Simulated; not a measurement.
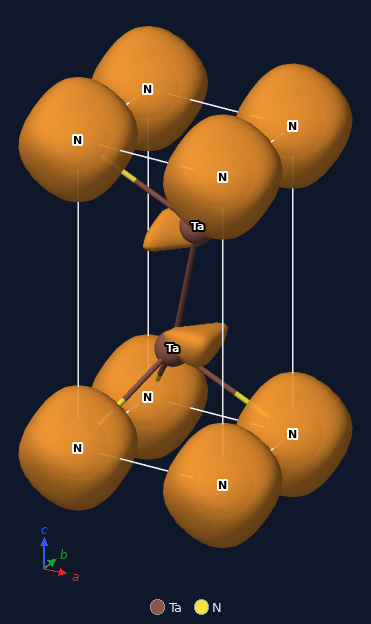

The picture shows: Ta2N. Isosurface of the ELF at 0.65 (orange), seen slightly off an axis. Core shells and regions of very low density are left out. Sticks mark near contacts.

Space group P-1; a point of a scan over the structure, not its minimum; a structure from a database of computed crystals, not necessarily the ambient phase; changed on purpose from its base cell (engineering shear strain xy -0.0700, normal strain along z -0.0525); computed pressure about 20 GPa in this cell; computed without spin polarisation; PAW files of the earlier set (soft_1).

Level of theory: DFT PBEsol, scalar-relativistic, plane waves, PAW.

> Describe the localisation domains.

The surface consists of one region wrapped around N (its valence shell) and two pockets between the atoms, centred on no nucleus (multi-centre or interstitial), counted in one cell of 3 atoms. Regions shared between cells count once.

Values along some short contacts:
Ta–N (2.08 Å): the ELF peaks at about 0.80 in the valence shell of N, 0.6 Å from its nucleus, and drops to about 0.20 between the two atoms (no localised pair shows between them). Ta–Ta (2.84 Å): the ELF is about 0.35 at the midpoint.

The PBEsol single point behind this (3 atoms in its input) needed 19 s on 2 threads of Intel Xeon 6975P-C (Granite Rapids), with a peak memory of 0.93 GiB. Launch command: `dft run input.yaml --threads 2 --pin off --max-ram 4096MiB --backend cpu --events-out ev --progress --plain --runs-dir out`. The host was shared, so the time is rough. The program was a development build.
